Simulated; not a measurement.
A periodic structure is given below.

```xyz
2
Lattice="3.5099 0.0000 0.0000 -1.7549 3.0397 0.0000 0.0000 0.0000 5.5666" Properties=species:S:1:pos:R:3 pbc="T T T"
Lu    0.0000    2.0264    1.3916
Lu    1.7549    1.0132    4.1749
```

Question: Characterise the structure given above.

Answer: The element is lutetium. It is primitive hexagonal, space group P6_3/mmc (No. 194). Prototype: hexagonal close-packed (Mg type). The cell holds two atoms. The coordination shell of Lu holds twelve Lu in an anticuboctahedral arrangement at 3.44 to 3.51 Å. The bonds build a three-dimensional framework.

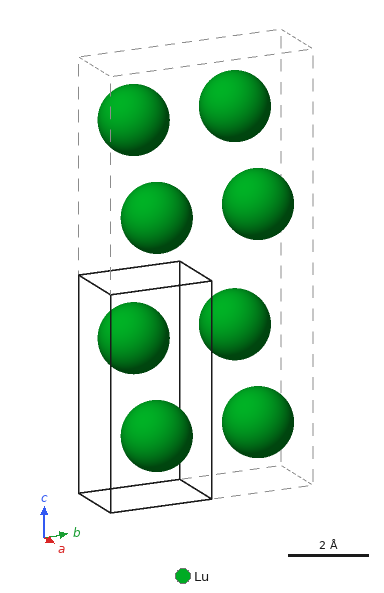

We look at a spheres-only model of the crystal slightly off an axis. The conventional unit cell (solid box) is repeated to 1×2×2 cells.

Its origin is a structure as deposited in the Crystallography Open Database. Earlier steps of the study may have refined or changed the cell and positions. It was run through an electronic-structure code as a DFT input.

Run time: the run behind this (2 atoms in its input) took 50 s on one thread (processor not recorded). Command: `dft run input.yaml --threads 1 --pin off --max-ram 2048MiB --backend cpu --events-out ev --progress --plain --runs-dir out`. The program was a development build.
